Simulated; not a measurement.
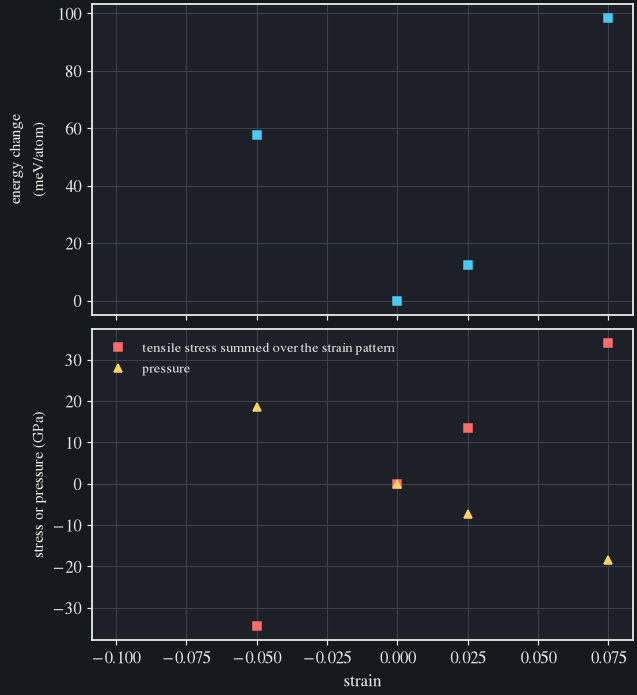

The figure shows the energy change, tensile stress summed over the strain pattern and pressure against strain for Nb₂O₅, space group C2 (No. 5).

Starting cell:
```xyz
7
Lattice="3.0453 -2.5762 0.0038 3.0453 2.5762 0.0038 -2.7523 0.0000 5.0638" Properties=species:S:1:pos:R:3 pbc="T T T"
Nb    2.9867    0.2039    3.5791
Nb    0.3516    0.2039    1.4923
O     1.6691   -1.1247    2.5357
O     0.7978    1.1004    3.2795
O    -1.5809    0.3195    4.8800
O     4.9192    0.3195    0.1915
O     2.5405    1.1004    1.7919
```

Calculation: homogeneous strain of a crystal along one Voigt pattern with engineering shear, fractional coordinates fixed, by plane-wave density functional theory with PAW datasets, free energies less that of the undisturbed cell, pressure positive in compression; scalar-relativistic. Level: r2SCAN, no spin polarisation.

- wave cutoff: 500 eV
- k mesh: 8×8×6
- occupations: Gaussian
- smearing width: 0.05 eV
- k shift: (0, 0, 0) (mesh steps)
- start: relaxed
- strain pattern: (0, 0, 1, 0, 0, 0) (xx yy zz yz xz xy with engineering shear)

The point at strain −0.100 is left out of the plot. What does the calculation give there?

```
strain  energy change (meV/atom)  tensile stress summed over the strain pattern (GPa)  pressure (GPa)
-0.100                       258                                                  -81            44.6
```

Cost: 5 of the runs behind this (r2SCAN single point; inputs of 7 atoms) took 29 to 58 s of wall time each (median 47 s), on 2 threads of Arm Neoverse V2 or Intel Xeon at 2.5 GHz (Skylake/Cascade Lake). Launch command: `dft run input.yaml --threads 2 --pin off --max-ram 5120MiB --backend cpu --events-out ev --progress --plain --runs-dir out`. The hosts were shared, and the program was a development build.
